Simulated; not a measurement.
## Ba$_{3}$TaGa$_{3}$Si$_{2}$O$_{14}$: geometry relaxation (part 2 of 3)

The same run, continued: Ba$_{3}$TaGa$_{3}$Si$_{2}$O$_{14}$ (P321, 23 atoms in the cell); DFT, PBE, plane-wave PAW, default files, scalar-relativistic, no spin polarisation; cutoff 420 eV, 3×3×4 k-mesh, Fermi–Dirac smearing of 0.02 eV. The structure derives from an entry of the Crystallography Open Database.

Geometry of the input (Å; fractional positions):
```
8.5150  0.0000  0.0000
-4.2575  7.3742  0.0000
0.0000  0.0000  5.1920
Ba 0.4321  0.0000  0.0000
Ba -0.0000  0.4321  0.0000
Ba 0.5679  0.5679  0.0000
Ta 0.0000  0.0000  0.0000
Ga 0.7452  0.0000  0.5000
Ga -0.0000  0.7452  0.5000
Ga 0.2548  0.2548  0.5000
Si 0.3333  0.6667  0.4817
Si 0.6667  0.3333  0.5183
O  0.3333  0.6667  0.7900
O  0.6667  0.3333  0.2100
O  0.4749  0.2992  0.6440
O  0.7008  0.1757  0.6440
O  0.8243  0.5251  0.6440
O  0.2992  0.4749  0.3560
O  0.1757  0.7008  0.3560
O  0.5251  0.8243  0.3560
O  0.2170  0.1068  0.2247
O  0.8932  0.1102  0.2247
O  0.8898  0.7830  0.2247
O  0.1068  0.2170  0.7753
O  0.1102  0.8932  0.7753
O  0.7830  0.8898  0.7753
```

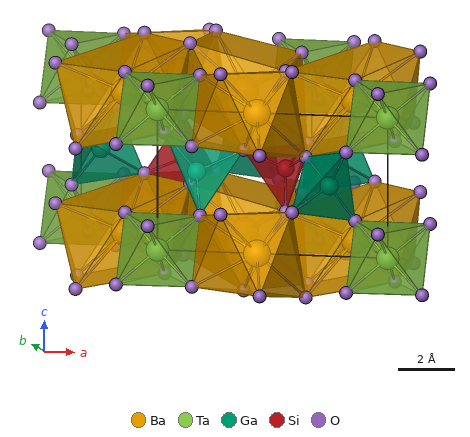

Fig. 1: The geometry at step 5 of the log (polyhedral view of the cell of the calculation, seen slightly off an axis; polyhedra are completed across the faces of the cell).

The program's output, continued
```
relax step   4: F+E_penalty+E_count = -48371.98634580 eV  Δ(F+E_penalty+E_count) = -2.938e-3 eV  max|allowed force component| = 8.712e-2 eV/Å  Δτ_max = 0.0129 Å  (4 SCF iters, dr2 threshold 2.05e-5 eV, accepted)
SCF iter   1: F=—  HF=-48371.986776 eV  |F-HF|=—  |Δ(HF+E_count)|=         —  Δρ=3.84e-4  dr2=1.76e-4  ethr=7.77e-7  ⟨swp⟩=2.0  Hψ=2211  notcnv=0  defer=169
preconditioner: auto → Resta (q_TF=auto, 2.457 Å⁻¹)  ε∞=3.9  [insulator: Δε(μ)=3.898 eV  Ē_g=15.497 eV  σ=0.020 eV  W_gap=1.00  n_scr=70 (ndim 8)  ℏωp=26.5 eV  f_vac=0.041  D(μ)=0.00/eV (n_scr^D=0)  ε∞_Penn≈3.9]
SCF iter   2: F=—  HF=-48371.986766 eV  |F-HF|=—  |Δ(HF+E_count)|=   9.73e-6  Δρ=1.82e-4  dr2=4.37e-5  ethr=1.01e-7  ⟨swp⟩=2.0  Hψ=1402  notcnv=0  defer=169
SCF iter   3: F=—  HF=-48371.986758 eV  |F-HF|=—  |Δ(HF+E_count)|=   8.07e-6  Δρ=4.63e-5  dr2=5.90e-6  ethr=2.51e-8  ⟨swp⟩=2.0  Hψ=1595  notcnv=0  defer=169
SCF iter   4: F=—  HF=-48371.986758 eV  |F-HF|=—  |Δ(HF+E_count)|=   5.41e-7  Δρ=1.42e-5  dr2=1.14e-6  ethr=3.39e-9  ⟨swp⟩=2.0  Hψ=1632  notcnv=0  defer=169
SCF iter   5: F=-48371.986758 eV  HF=-48371.986758 eV  |F-HF|=3.00e-8  |Δ(HF+E_count)|=   2.06e-8  Δρ=5.36e-6  dr2=1.20e-7  ethr=5.64e-10  ⟨swp⟩=4.0  Hψ=3707  notcnv=0
SCF 5 converged in 5 iterations: F = -48371.986758 eV  dr2 = 1.20e-7
relax step   5: F+E_penalty+E_count = -48371.98675784 eV  Δ(F+E_penalty+E_count) = -4.120e-4 eV  max|allowed force component| = 2.345e-2 eV/Å  Δτ_max = 0.0023 Å  (5 SCF iters, dr2 threshold 9.81e-7 eV, accepted)
SCF iter   1: F=—  HF=-48371.986851 eV  |F-HF|=—  |Δ(HF+E_count)|=         —  Δρ=3.14e-4  dr2=1.41e-4  ethr=1.54e-6  ⟨swp⟩=2.1  Hψ=2191  notcnv=0  defer=169
preconditioner: auto → Resta (q_TF=auto, 2.457 Å⁻¹)  ε∞=3.9  [insulator: Δε(μ)=3.901 eV  Ē_g=15.497 eV  σ=0.020 eV  W_gap=1.00  n_scr=70 (ndim 8)  ℏωp=26.5 eV  f_vac=0.041  D(μ)=0.00/eV (n_scr^D=0)  ε∞_Penn≈3.9]
SCF iter   2: F=—  HF=-48371.986823 eV  |F-HF|=—  |Δ(HF+E_count)|=   2.80e-5  Δρ=1.53e-4  dr2=3.52e-5  ethr=8.10e-8  ⟨swp⟩=2.1  Hψ=2069  notcnv=0  defer=169
SCF iter   3: F=—  HF=-48371.986849 eV  |F-HF|=—  |Δ(HF+E_count)|=   2.60e-5  Δρ=5.65e-5  dr2=9.15e-6  ethr=2.03e-8  ⟨swp⟩=2.0  Hψ=1568  notcnv=0  defer=169
SCF iter   4: F=—  HF=-48371.986848 eV  |F-HF|=—  |Δ(HF+E_count)|=   1.47e-6  Δρ=1.31e-5  dr2=7.56e-7  ethr=5.26e-9  ⟨swp⟩=2.0  Hψ=1506  notcnv=0  defer=169
SCF iter   5: F=—  HF=-48371.986848 eV  |F-HF|=—  |Δ(HF+E_count)|=   8.83e-9  Δρ=8.51e-6  dr2=2.00e-7  ethr=4.34e-10  ⟨swp⟩=2.1  Hψ=1637  notcnv=0  defer=169
SCF iter   6: F=-48371.986848 eV  HF=-48371.986848 eV  |F-HF|=5.67e-9  |Δ(HF+E_count)|=   3.84e-8  Δρ=2.01e-6  dr2=1.41e-8  ethr=5.75e-11  ⟨swp⟩=4.0  Hψ=3749  notcnv=0
SCF 6 converged in 6 iterations: F = -48371.986848 eV  dr2 = 1.41e-8
relax step   6: F+E_penalty+E_count = -48371.98684775 eV  Δ(F+E_penalty+E_count) = -8.991e-5 eV  max|allowed force component| = 5.545e-3 eV/Å  Δτ_max = 0.0021 Å  (6 SCF iters, accepted)
NSCF: frozen V_eff on 10 k-points
the band table was solved once a step of the walk had ended and its energy, with any forces and stress, was formed, with the checks that follow a solve (5789 applications of the Hamiltonian). They found nothing against the state; the energy, forces and stress were not computed again (output.eigenvalues in the input reference)
SCF converged after 6 iterations
Free energy (F): -48371.986848 eV
Harris-Foulkes:  -48371.986848 eV  (|F-HF|=5.67e-9)
Internal energy: -48371.986848 eV  (E = F + TS)
E sigma→0 (E₀):  -48371.986848 eV
Fermi energy:    8.602987 eV
--- Per-component energies (eV) ---
  E_band       = -529.312073
  E_kinetic    = 3782.514534
  E_local      = -14639.451435  (includes V_loc(G=0)·N_el)
  E_nonlocal   = 2203.225907
  E_hartree    = 6168.004891
  E_xc         = -2079.353621
  E_vxc        = -2205.412423  (∫ρ·V_xc dr)
  E_paw        = -33308.780512  (= ΣΔE_a)
  E_vpaw       = -2006.233655  (= ΣTr[D̂ρ^β])
  E_aug_tail   = 0.034263  (compensation charges beyond the density's cutoff)
  E_ewald      = -10498.180874
  E_smearing   = -0.000000  (= −TS)
  E_closure    = -0.000000  (closes the sum)
  Σ components = -48371.986848   (vs F -48371.986848, Δ=0.00e0)
--- Forces (eV/Å), atoms counted from 1 ---
  atom   1  Ba     0.00005339    -0.00000000     0.00000000
  atom   2  Ba    -0.00002670     0.00004624     0.00000000
  atom   3  Ba    -0.00002670    -0.00004624     0.00000000
  atom   4  Ta    -0.00000000    -0.00000000     0.00000000
  atom   5  Ga     0.00351501    -0.00000000     0.00000000
  atom   6  Ga    -0.00175751     0.00304409    -0.00000000
  atom   7  Ga    -0.00175751    -0.00304409     0.00000000
  atom   8  Si    -0.00000000    -0.00000000    -0.00422365
  atom   9  Si     0.00000000     0.00000000     0.00422365
  atom  10  O     -0.00000000    -0.00000000     0.00183817
  atom  11  O      0.00000000    -0.00000000    -0.00183817
  atom  12  O      0.00530416     0.00190319    -0.00048281
  atom  13  O     -0.00430029     0.00364194    -0.00048281
  atom  14  O     -0.00100387    -0.00554513    -0.00048281
  atom  15  O     -0.00100387     0.00554513     0.00048281
  atom  16  O      0.00530416    -0.00190319     0.00048281
  atom  17  O     -0.00430029    -0.00364194     0.00048281
  atom  18  O      0.00285889     0.00085372    -0.00385098
  atom  19  O     -0.00216879     0.00204901    -0.00385098
  atom  20  O     -0.00069010    -0.00290273    -0.00385098
  atom  21  O     -0.00069010     0.00290273     0.00385098
  atom  22  O      0.00285889    -0.00085372     0.00385098
  atom  23  O     -0.00216879    -0.00204901     0.00385098
  max |Σ_I F_I| component: 6.07e-18 eV/Å
--- Stress (GPa, compression-positive) ---
        3.444014      -0.000000      -0.000000
       -0.000000       3.444014      -0.000000
       -0.000000      -0.000000       3.462153
  P = ⅓ Tr σ = 3.4501 GPa (34.501 kbar)
--- PAW observables at the nuclei: V_zz in 10²¹ V/m², potentials from the cell's mean, atoms counted from 1 ---
  atom   1  Ba V_zz =    +6.574564   η = 0.9714   by run symmetry: allowed   C_q = +37.5175 MHz
            electrostatic potential = -9624.376776 V   contact ρ = 2065457.711740 e/Å³
  atom   2  Ba V_zz =    +6.574564   η = 0.9714   by run symmetry: allowed   C_q = +37.5175 MHz
            electrostatic potential = -9624.376776 V   contact ρ = 2065457.711742 e/Å³
  atom   3  Ba V_zz =    +6.574564   η = 0.9714   by run symmetry: allowed   C_q = +37.5175 MHz
            electrostatic potential = -9624.376776 V   contact ρ = 2065457.711742 e/Å³
  atom   4  Ta V_zz =   -11.048611   η = 0.0000   by run symmetry: allowed   C_q = -846.8789 MHz
            electrostatic potential = -14485.732047 V   contact ρ = 8154549.564016 e/Å³
  atom   5  Ga V_zz =    -6.613988   η = 0.0544   by run symmetry: allowed   C_q = -17.1120 MHz
            electrostatic potential = -4132.517151 V   contact ρ = 187387.101889 e/Å³
  atom   6  Ga V_zz =    -6.613988   η = 0.0544   by run symmetry: allowed   C_q = -17.1120 MHz
            electrostatic potential = -4132.517151 V   contact ρ = 187387.101889 e/Å³
  atom   7  Ga V_zz =    -6.613988   η = 0.0544   by run symmetry: allowed   C_q = -17.1120 MHz
            electrostatic potential = -4132.517151 V   contact ρ = 187387.101889 e/Å³
  atom   8  Si V_zz =    -2.407014   η = 0.0000   by run symmetry: allowed
            electrostatic potential = -1360.741502 V   contact ρ = 12802.967834 e/Å³
  atom   9  Si V_zz =    -2.407014   η = 0.0000   by run symmetry: allowed
            electrostatic potential = -1360.741502 V   contact ρ = 12802.967834 e/Å³
  atom  10  O  V_zz =    +4.156595   η = 0.0000   by run symmetry: allowed   C_q = -2.5709 MHz
            electrostatic potential = -625.375184 V   contact ρ = 2156.578891 e/Å³
  atom  11  O  V_zz =    +4.156595   η = 0.0000   by run symmetry: allowed   C_q = -2.5709 MHz
            electrostatic potential = -625.375184 V   contact ρ = 2156.578891 e/Å³
  atom  12  O  V_zz =    +7.316014   η = 0.3659   by run symmetry: allowed   C_q = -4.5251 MHz
            electrostatic potential = -624.384045 V   contact ρ = 2155.517913 e/Å³
  atom  13  O  V_zz =    +7.316014   η = 0.3659   by run symmetry: allowed   C_q = -4.5251 MHz
            electrostatic potential = -624.384045 V   contact ρ = 2155.517913 e/Å³
  atom  14  O  V_zz =    +7.316014   η = 0.3659   by run symmetry: allowed   C_q = -4.5251 MHz
            electrostatic potential = -624.384045 V   contact ρ = 2155.517913 e/Å³
  atom  15  O  V_zz =    +7.316014   η = 0.3659   by run symmetry: allowed   C_q = -4.5251 MHz
            electrostatic potential = -624.384045 V   contact ρ = 2155.517913 e/Å³
  atom  16  O  V_zz =    +7.316014   η = 0.3659   by run symmetry: allowed   C_q = -4.5251 MHz
            electrostatic potential = -624.384045 V   contact ρ = 2155.517913 e/Å³
  atom  17  O  V_zz =    +7.316014   η = 0.3659   by run symmetry: allowed   C_q = -4.5251 MHz
            electrostatic potential = -624.384045 V   contact ρ = 2155.517913 e/Å³
  atom  18  O  V_zz =    +6.851979   η = 0.0357   by run symmetry: allowed   C_q = -4.2381 MHz
            electrostatic potential = -624.750061 V   contact ρ = 2156.764958 e/Å³
  atom  19  O  V_zz =    +6.851979   η = 0.0357   by run symmetry: allowed   C_q = -4.2381 MHz
            electrostatic potential = -624.750061 V   contact ρ = 2156.764958 e/Å³
  atom  20  O  V_zz =    +6.851979   η = 0.0357   by run symmetry: allowed   C_q = -4.2381 MHz
            electrostatic potential = -624.750061 V   contact ρ = 2156.764958 e/Å³
  atom  21  O  V_zz =    +6.851979   η = 0.0357   by run symmetry: allowed   C_q = -4.2381 MHz
            electrostatic potential = -624.750061 V   contact ρ = 2156.764958 e/Å³
  atom  22  O  V_zz =    +6.851979   η = 0.0357   by run symmetry: allowed   C_q = -4.2381 MHz
            electrostatic potential = -624.750061 V   contact ρ = 2156.764958 e/Å³
  atom  23  O  V_zz =    +6.851979   η = 0.0357   by run symmetry: allowed   C_q = -4.2381 MHz
            electrostatic potential = -624.750061 V   contact ρ = 2156.764958 e/Å³
--- Band table (eV; the first three rows and the last of 10) ---
  k-point 0: bands = ["-60.2942", "-26.8878", "-26.8878", "-26.8197", "-17.6471", "-17.5886", "-17.5886", "-11.6298", "-11.6015", "-10.6363", "-10.6363", "-10.5153", "-10.4419", "-10.4419", "-9.9094", "-9.9094", "-9.6650", "-9.6152", "-9.6152", "-9.5289", "-9.4326", "-5.8668", "-5.8576", "-5.8380", "-5.8380", "-5.7976", "-5.7827", "-5.7827", "-5.7500", "-5.7500", "-5.7361", "-5.6655", "-5.6655", "-5.6028", "-5.5120", "-5.5120", "-2.9786", "-2.9786", "-2.9591", "-2.9047", "-2.9047", "-2.8793", "-2.7749", "-2.7749", "-2.6871", "-0.2050", "0.9129", "1.1990", "1.1990", "1.9669", "2.4388", "2.4388", "2.7256", "2.8837", "2.8837", "3.2647", "3.6695", "3.6695", "3.7750", "3.9453", "3.9453", "4.2363", "4.2363", "4.5904", "4.7293", "4.7293", "4.9875", "4.9875", "5.0626", "5.0626", "5.2435", "5.3040", "5.3931", "5.3931", "5.6555", "5.6555", "5.7479", "5.8037", "5.8535", "5.9995", "6.3469", "6.3469", "6.4184", "6.4184", "6.4589", "6.4589", "6.5443", "10.5371", "11.5951", "11.5951", "11.6987", "12.5739", "13.0085", "13.0085", "13.6466", "13.6466", "14.1530", "14.1530", "14.1940", "14.4924", "14.4924", "14.7752", "14.8217", "15.1469", "15.1469", "15.2646", "15.6007", "15.7798", "15.9446", "16.0324"]
  k-point 1: bands = ["-60.2942", "-26.8877", "-26.8877", "-26.8202", "-17.6427", "-17.5870", "-17.5868", "-11.6809", "-11.5405", "-10.6467", "-10.6170", "-10.4667", "-10.4253", "-10.4095", "-10.0117", "-9.9275", "-9.6982", "-9.5932", "-9.5814", "-9.5252", "-9.5019", "-5.8642", "-5.8562", "-5.8389", "-5.8385", "-5.7894", "-5.7851", "-5.7825", "-5.7560", "-5.7462", "-5.7243", "-5.6620", "-5.6608", "-5.6148", "-5.5708", "-5.5050", "-3.0089", "-2.9961", "-2.9266", "-2.9216", "-2.8689", "-2.8337", "-2.7768", "-2.7704", "-2.7238", "-0.1802", "0.8447", "1.0747", "1.0807", "2.2980", "2.3328", "2.5687", "2.8778", "2.9357", "3.0419", "3.2124", "3.4944", "3.5362", "3.6819", "3.7979", "3.9496", "4.3679", "4.3795", "4.6949", "4.7842", "4.8593", "4.9401", "5.0334", "5.0614", "5.1698", "5.1700", "5.2223", "5.3184", "5.4148", "5.4768", "5.5781", "5.8147", "5.8660", "5.9345", "6.1319", "6.2480", "6.3116", "6.3442", "6.3838", "6.4753", "6.4785", "6.5883", "11.2630", "11.3593", "11.4812", "11.9760", "13.0127", "13.0230", "13.2216", "13.3442", "13.5300", "13.9473", "14.0375", "14.2389", "14.3846", "14.5627", "14.6878", "14.8580", "15.1832", "15.1949", "15.2972", "15.3455", "15.7420", "16.0114", "16.1309"]
  k-point 2: bands = ["-60.2942", "-26.8876", "-26.8876", "-26.8207", "-17.6383", "-17.5851", "-17.5851", "-11.7118", "-11.4976", "-10.6296", "-10.6296", "-10.4489", "-10.4489", "-10.2519", "-10.0204", "-10.0204", "-9.8023", "-9.6910", "-9.5428", "-9.4883", "-9.4883", "-5.8622", "-5.8547", "-5.8394", "-5.8394", "-5.7849", "-5.7849", "-5.7823", "-5.7537", "-5.7537", "-5.6951", "-5.6531", "-5.6531", "-5.6441", "-5.5671", "-5.5671", "-3.0229", "-3.0229", "-2.8853", "-2.8853", "-2.8484", "-2.8333", "-2.7805", "-2.7805", "-2.7471", "-0.1617", "0.7823", "0.9638", "0.9638", "2.4395", "2.4395", "2.7514", "2.9728", "3.1714", "3.1714", "3.2824", "3.2824", "3.6438", "3.6821", "3.7225", "3.7225", "4.0275", "4.4874", "4.4874", "4.7138", "5.0218", "5.0218", "5.0730", "5.0927", "5.0927", "5.2053", "5.2053", "5.2951", "5.4308", "5.4308", "5.5301", "5.8441", "6.0416", "6.0416", "6.1558", "6.2928", "6.2928", "6.3945", "6.3945", "6.4350", "6.5368", "6.5368", "11.2254", "11.2254", "11.8673", "12.5042", "12.9051", "12.9051", "13.5497", "13.6477", "13.7110", "13.7110", "14.0886", "14.4446", "14.5381", "14.5381", "14.9594", "14.9621", "14.9621", "15.1323", "15.1994", "15.1994", "15.5060", "15.5060", "15.6372"]
```

Time and hardware: the run behind this (23 atoms in its input) took 2.8 min on 2 threads of Intel Xeon at 2.5 GHz (Skylake/Cascade Lake), with a peak memory of 1.1 GiB. Launch command: `dft run input.yaml --threads 2 --pin off --max-ram 5120MiB --backend cpu --events-out ev --progress --plain --runs-dir out`. The host was shared with other jobs. The program was a development build.
